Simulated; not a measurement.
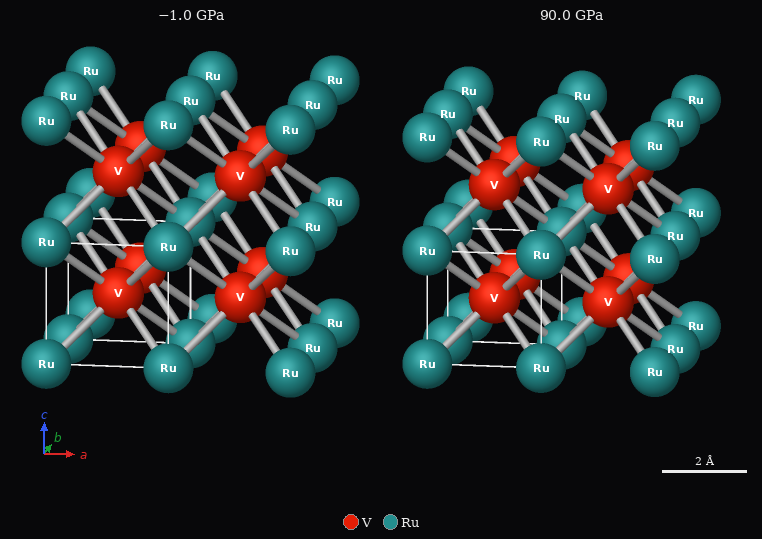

Crystalline VRu (set up in Pm-3m), relaxed (cell and atoms) at several target pressures. The picture shows the first and the last member. Style: ball-and-stick. Shown: the cell of the calculation, repeated 2 × 2 × 2 with one cell outlined, slightly off an axis.

Computed with an electronic-structure code: DFT PBEsol, scalar-relativistic, plane waves, PAW. Settings: plane-wave cutoff 420 eV; k-point mesh 14 × 14 × 14 at −1.0 to 50.0, 16 × 16 × 16 at 90.0 GPa; occupations gaussian; smearing width 0.1 eV; collinear spin; cell and atoms relaxed; force threshold 0.008 eV/Å.

```json
{"pressure (GPa)": "−1.0", "volume (Å³/atom)": "13.165", "a (Å)": "2.975"}
{"pressure (GPa)": "0.0", "volume (Å³/atom)": "13.115", "a (Å)": "2.971"}
{"pressure (GPa)": "1.0", "volume (Å³/atom)": "13.067", "a (Å)": "2.968"}
{"pressure (GPa)": "4.0", "volume (Å³/atom)": "?", "a (Å)": "?"}
{"pressure (GPa)": "12.0", "volume (Å³/atom)": "12.593", "a (Å)": "2.931"}
{"pressure (GPa)": "25.0", "volume (Å³/atom)": "12.139", "a (Å)": "2.896"}
{"pressure (GPa)": "50.0", "volume (Å³/atom)": "11.450", "a (Å)": "2.840"}
{"pressure (GPa)": "90.0", "volume (Å³/atom)": "10.644", "a (Å)": "2.771"}
```

Estimate the missing row from the others, and compare with the calculation.

Murnaghan's form V = V₀(1 + B′P/B₀)^(−1/B′), with V₀ = 13.115 Å³ from the row at zero pressure, fits the other rows with B₀ = 276 GPa and B′ = 4.02 (largest miss 0.007 Å³). At 4.0 GPa it gives 13.115 × (1 + 4.02 × 4.0/276)^(−1/4.02) = 12.932 Å³ per atom. The calculation gives 12.925 Å³/atom (a = 2.957 Å). The estimate is 0.007 Å³/atom too high. From the first member to the last: V–V 2.975 → 2.771 Å, Ru–Ru 2.975 → 2.771 Å, Ru–V 2.576 → 2.400 Å.

The whole series:

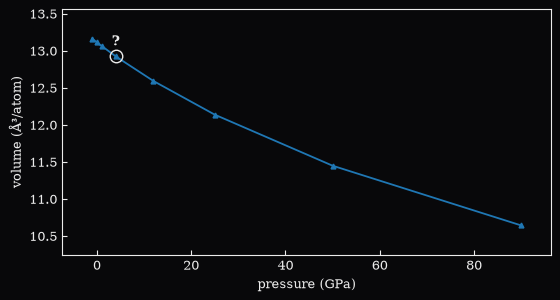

The cells carry a magnetic moment (0.3 to 0.0 μB per cell, summed over the sites, first to last member); only the order that this cell allows was tried.

Whether another phase lies lower wasn't checked.

Timing: 8 of the runs behind this (inputs of 2 atoms) took 19 to 65 s of wall time each (median 41 s), on one thread of Arm Neoverse V1. Of these: PBEsol cell relaxation, 65 s. Launch command: `dft run input.yaml --threads 1 --pin off --max-ram 2560MiB --backend cpu --events-out ev --progress --plain --runs-dir out`. The hosts were shared, so the times are rough. The program was a development build.
